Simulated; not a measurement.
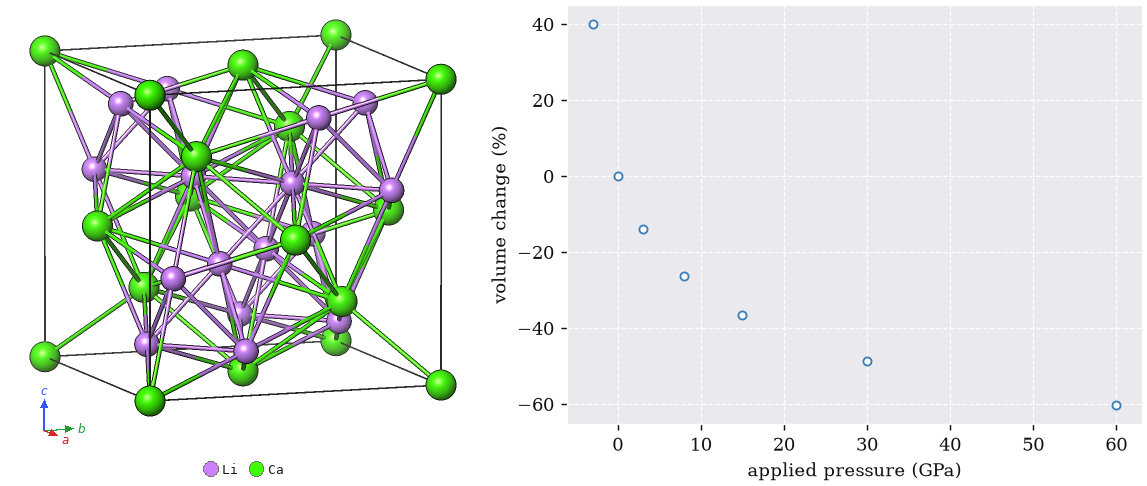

Plotted: volume change against applied pressure for Li₂Ca, space group Fd-3m (No. 227). The conventional cell is drawn beside the plot.

The given structure:
```xyz
6
Lattice="0.0000 4.4043 4.4043 4.4043 0.0000 4.4043 4.4043 4.4043 0.0000" Properties=species:S:1:pos:R:3 pbc="T T T"
Li    1.1011    1.1011    1.1011
Li    1.1011    3.3032    3.3032
Li    3.3032    3.3032    1.1011
Li    3.3032    1.1011    3.3032
Ca    4.4043    4.4043    4.4043
Ca    6.6065    6.6065    6.6065
```

Method: volume, enthalpy and cell of a crystal along a series of hydrostatic pressures at zero temperature, keeping its symmetry; changes are against the given cell; the k mesh follows the cell and the gap; plane waves with PAW datasets, Γ-centred k mesh; energies extrapolated to zero smearing. Level: r2SCAN, no spin polarisation.

wave cutoff 500 eV; occupations Gaussian; k mesh at zero pressure 8×8×8; smearing width at zero pressure 0.1 eV.

From this curve and the settings, what does the calculation give for the change of a and enthalpy change at the same points?

The change of a falls from 11.86 % at applied pressure −3 GPa to −26.52 % at 60 GPa. The enthalpy change rises from −0.61 eV/atom at applied pressure −3 GPa to 5.94 eV/atom at 60 GPa.

```
applied pressure (GPa)  change of a (%)  enthalpy change (eV/atom)
                    -3            11.86                      -0.61
                     0             0.00                       0.00
                     3            -4.85                       0.49
                     8            -9.66                       1.20
                    15           -14.04                       2.05
                    30           -19.99                       3.56
                    60           -26.52                       5.94
```

Time and hardware: 7 timed runs behind this (inputs of 6 atoms) needed 39 to 99 s of wall time each (median 49 s), on one thread of Arm Neoverse V1. Among them: r2SCAN cell relaxation, 68 s. Launch command: `dft run input.yaml --threads 1 --pin off --max-ram 2560MiB --backend cpu --events-out ev --progress --plain --runs-dir out`. The hosts were shared, so the times are rough. The program was a development build.
